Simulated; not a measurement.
## Cd: a changed input and its effect

System: Cd (P6₃/mmc, 4 atoms in the cell).
Method of run A: DFT, PBE, dispersion d4, plane waves, PAW, no spin polarisation.

The structure derives from an entry of the Crystallography Open Database. Text and figures count atoms from 1; the logs count them from 0 in places.

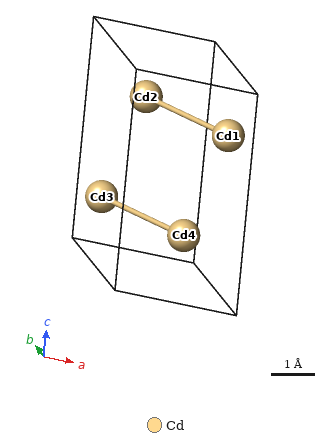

The input geometry (ball-and-stick view of the cell of the calculation, seen slightly off an axis; atoms are numbered from 1 in the order of the input).

### Input file, run A
```yaml
crystal:
  lattice:
    - [-3.0148489692, 0.0, 0.0]
    - [1.0e-10, 5.2218715918, 0.0]
    - [1.5074244846, -2.6109357959, -5.8276450431]
  atoms:
    - { symbol: Cd, position: [0.875, 0.2083333333, 0.75] }
    - { symbol: Cd, position: [0.375, 0.7083333333, 0.75] }
    - { symbol: Cd, position: [0.125, 0.7916666667, 0.25] }
    - { symbol: Cd, position: [0.625, 0.2916666667, 0.25] }
  symmetry: { detect: false }
basis:
  ecutwfc: 420
kpoints:
  mp_grid: { grid: [12, 12, 12] }
hamiltonian:
  xc: pbe
  dispersion: d4
scf:
  occupations: { method: gaussian, width: 0.15 }
  mixing: { algorithm: anderson, beta: 0.7, ndim: 4 }
output:
  forces: true
  eigenvalues: true
  stress: true
```

Launched with:
```bash
dft run input.yaml --threads 1 --pin off --max-ram 2560MiB --backend cpu --events-out ev --progress --plain --runs-dir out
```

Hardware: 1 thread of Arm Neoverse V1, 24 GiB of memory available, shared host.

### Output, shortened to warnings, some set-up lines, iterations and results (run A)
```
Basis set: ecut = 420 eV, 1747 PW (Γ), exchange–correlation on 48×72×90 points (8 copies of the dense FFT grid, shifted against one another)
Symmetry: 1 space group operations
k-points: 868 of 1728 (time reversal used)
Initial density: superposition of atomic densities (neutral atoms: chi_scale 0, normalization atom), corrected by the library's trained network
[...]
SCF iter   1: F=—  HF=-33019.364201 eV  |F-HF|=—  |Δ(HF+E_count)|=         —  Δρ=7.89e-4  dr2=5.65e-4  ethr=1.77e-3  ⟨swp⟩=6.0  Hψ=140824  notcnv=0  defer=178
SCF iter   2: F=—  HF=-33019.365155 eV  |F-HF|=—  |Δ(HF+E_count)|=   9.54e-4  Δρ=4.20e-4  dr2=1.94e-4  ethr=7.07e-7  ⟨swp⟩=2.8  Hψ=78936  notcnv=0  defer=178  κ⁻¹=1.0e0(r=1)
SCF iter   3: F=—  HF=-33019.365184 eV  |F-HF|=—  |Δ(HF+E_count)|=   2.83e-5  Δρ=9.28e-5  dr2=6.94e-6  ethr=2.42e-7  ⟨swp⟩=2.7  Hψ=57847  notcnv=0  defer=178  κ⁻¹=6.4e-3(r=2)
SCF iter   4: F=—  HF=-33019.365223 eV  |F-HF|=—  |Δ(HF+E_count)|=   3.98e-5  Δρ=4.78e-5  dr2=9.22e-7  ethr=8.67e-9  ⟨swp⟩=2.1  Hψ=45036  notcnv=0  defer=178  κ⁻¹=9.3e-4(r=3)
SCF iter   5: F=-33019.365225 eV  HF=-33019.365225 eV  |F-HF|=3.30e-8  |Δ(HF+E_count)|=   1.93e-6  Δρ=8.31e-6  dr2=3.60e-8  ethr=1.25e-10  ⟨swp⟩=6.0  Hψ=174401  notcnv=0
SCF 1 converged in 5 iterations: F = -33019.365225 eV  dr2 = 3.60e-8
SCF converged after 5 iterations
Stability not checked: this state was not tested for a lower state beside it, because the mixer in use, unlike msr1, does not test its closes by its own steps (another_mixer; see scf.mixing.algorithm and scf.lower_state_search)
Free energy (F): -33019.365225 eV
Harris-Foulkes:  -33019.365225 eV  (|F-HF|=3.30e-8)
Internal energy: -33019.354450 eV  (E = F + TS)
E sigma→0 (E₀):  -33019.359838 eV
Entropy (-TS):   -0.010776 eV (-2.694 meV/atom)
Fermi energy:    13.625528 eV
--- Per-component energies (eV) ---
  E_band       = -1658.264377
  E_kinetic    = 2018.160820
  E_local      = -12183.662039  (includes V_loc(G=0)·N_el)
  E_nonlocal   = 128.213577
  E_hartree    = 5710.141924
  E_xc         = -708.041864
  E_vxc        = -888.038338  (∫ρ·V_xc dr)
  E_paw        = -16328.198799  (= ΣΔE_a)
  E_vpaw       = -2153.215929  (= ΣTr[D̂ρ^β])
  E_aug_tail   = 0.000055  (compensation charges beyond the density's cutoff)
  E_ewald      = -11654.427161
  E_disp       = -1.540964  (pairwise vdW)
  E_smearing   = -0.010776  (= −TS)
  E_closure    = 0.000000  (closes the sum)
  Σ components = -33019.365225   (vs F -33019.365225, Δ=0.00e0)
--- Forces (eV/Å), atoms counted from 1 ---
  atom   1  Cd     0.00000001    -0.00033601    -0.00000005
  atom   2  Cd     0.00000004    -0.00033604    -0.00000006
  atom   3  Cd    -0.00000005     0.00033606     0.00000008
  atom   4  Cd    -0.00000006     0.00033605     0.00000007
  max |Σ_I F_I| component: 5.62e-8 eV/Å
--- Stress (GPa, compression-positive) ---
       -2.922968      -0.000000       0.000000
       -0.000000      -2.142326      -0.000000
        0.000000      -0.000000      -2.480174
  P = ⅓ Tr σ = -2.5152 GPa (-25.152 kbar)
```

The input of run B differs as follows (lines with − go, lines with + come):
```diff
-  symmetry: { detect: false }
-  dispersion: d4
-  mixing: { algorithm: anderson, beta: 0.7, ndim: 4 }
```

What does this change do to the results?

The total energies belong to different models, so their difference says nothing on which is more stable or more accurate. The pressure goes from −2.52 to 0.02 GPa. The dispersion correction adds attraction between all atoms, which pulls the cell inwards and lowers the pressure. The SCF takes 6 iterations against 5. The irreducible k-points go from 868 to 280. On the same kind of shared host run B took about 0.2 times as long.

### Output, shortened to warnings, some set-up lines, iterations and results (run B)
```
Basis set: ecut = 420 eV, 1747 PW (Γ), exchange–correlation on 48×72×90 points (8 copies of the dense FFT grid, shifted against one another)
Symmetry: 16 space group operations
k-points: 280 of 1728
Initial density: superposition of atomic densities (neutral atoms: chi_scale 0, normalization atom), corrected by the library's trained network
[...]
SCF iter   1: F=—  HF=-33017.823253 eV  |F-HF|=—  |Δ(HF+E_count)|=         —  Δρ=7.89e-4  dr2=5.66e-4  ethr=1.77e-3  ⟨swp⟩=6.0  Hψ=45420  notcnv=0  defer=60
SCF iter   2: F=—  HF=-33017.824216 eV  |F-HF|=—  |Δ(HF+E_count)|=   9.63e-4  Δρ=5.18e-4  dr2=2.71e-4  ethr=7.07e-7  ⟨swp⟩=2.9  Hψ=27216  notcnv=0  defer=60
SCF iter   3: F=—  HF=-33017.824277 eV  |F-HF|=—  |Δ(HF+E_count)|=   6.13e-5  Δρ=9.83e-5  dr2=1.05e-5  ethr=3.39e-7  ⟨swp⟩=2.2  Hψ=15020  notcnv=0  defer=60
SCF iter   4: F=—  HF=-33017.824260 eV  |F-HF|=—  |Δ(HF+E_count)|=   1.71e-5  Δρ=3.81e-5  dr2=9.50e-7  ethr=1.31e-8  ⟨swp⟩=2.2  Hψ=15422  notcnv=0  defer=60
SCF iter   5: F=-33017.824261 eV  HF=-33017.824261 eV  |F-HF|=2.98e-8  |Δ(HF+E_count)|=   9.90e-7  Δρ=8.84e-6  dr2=5.75e-8  ethr=1.19e-9  ⟨swp⟩=2.1  Hψ=18759  notcnv=0  …
SCF iter   6: F=-33017.824261 eV  HF=-33017.824261 eV  |F-HF|=5.10e-9  |Δ(HF+E_count)|=   4.40e-8  Δρ=3.13e-6  dr2=9.72e-9  ethr=7.19e-11  ⟨swp⟩=5.9  Hψ=50755  notcnv=0
SCF 1 converged in 6 iterations: F = -33017.824261 eV  dr2 = 9.72e-9
SCF converged after 6 iterations
Free energy (F): -33017.824261 eV
Harris-Foulkes:  -33017.824261 eV  (|F-HF|=5.10e-9)
Internal energy: -33017.813486 eV  (E = F + TS)
E sigma→0 (E₀):  -33017.818873 eV
Entropy (-TS):   -0.010776 eV (-2.694 meV/atom)
Fermi energy:    13.625537 eV
--- Per-component energies (eV) ---
  E_band       = -1658.256648
  E_kinetic    = 2018.160377
  E_local      = -12183.649020  (includes V_loc(G=0)·N_el)
  E_nonlocal   = 128.210396
  E_hartree    = 5710.130339
  E_xc         = -708.042224
  E_vxc        = -888.038826  (∫ρ·V_xc dr)
  E_paw        = -16328.196248  (= ΣΔE_a)
  E_vpaw       = -2153.209146  (= ΣTr[D̂ρ^β])
  E_aug_tail   = 0.000055  (compensation charges beyond the density's cutoff)
  E_ewald      = -11654.427161
  E_smearing   = -0.010776  (= −TS)
  E_closure    = 0.000000  (closes the sum)
  Σ components = -33017.824261   (vs F -33017.824261, Δ=0.00e0)
--- Forces (eV/Å), atoms counted from 1 ---
  atom   1  Cd    -0.00000000    -0.00033704    -0.00000000
  atom   2  Cd    -0.00000000    -0.00033704    -0.00000000
  atom   3  Cd     0.00000000     0.00033704     0.00000000
  atom   4  Cd     0.00000000     0.00033704     0.00000000
  max |Σ_I F_I| component: 1.04e-17 eV/Å
--- Stress (GPa, compression-positive) ---
       -0.365387       0.000000      -0.000000
        0.000000       0.415219      -0.000000
       -0.000000      -0.000000       0.019894
  P = ⅓ Tr σ = 0.0232 GPa (0.232 kbar)
```

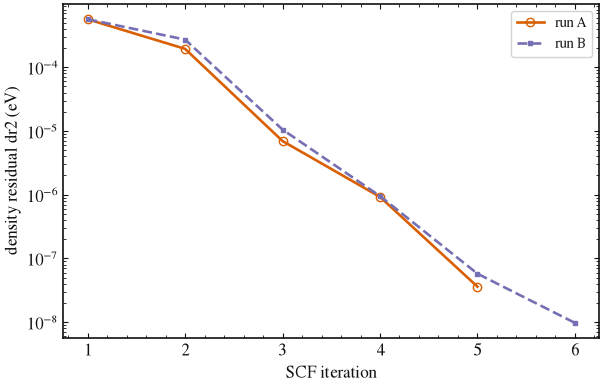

Convergence of the two runs: density residual dr2 against the SCF iteration. Run A takes 5 iterations in all, and run B takes 6.

### The two runs side by side

```tsv
quantity	run A	run B
outcome	converged	converged
free energy per atom (eV)	−8254.8413	−8254.4561
energy per atom, smearing taken to zero (eV)	−8254.8400	−8254.4547
gap on the mesh (eV)	0.00	0.00
pressure (GPa)	−2.52	0.02
largest force (eV/Å)	0.000	0.000
SCF iterations	5	6
irreducible k-points	868	280
plane waves at Γ	1747	1747
wall time (shared host)	3.8 min	46 s
```
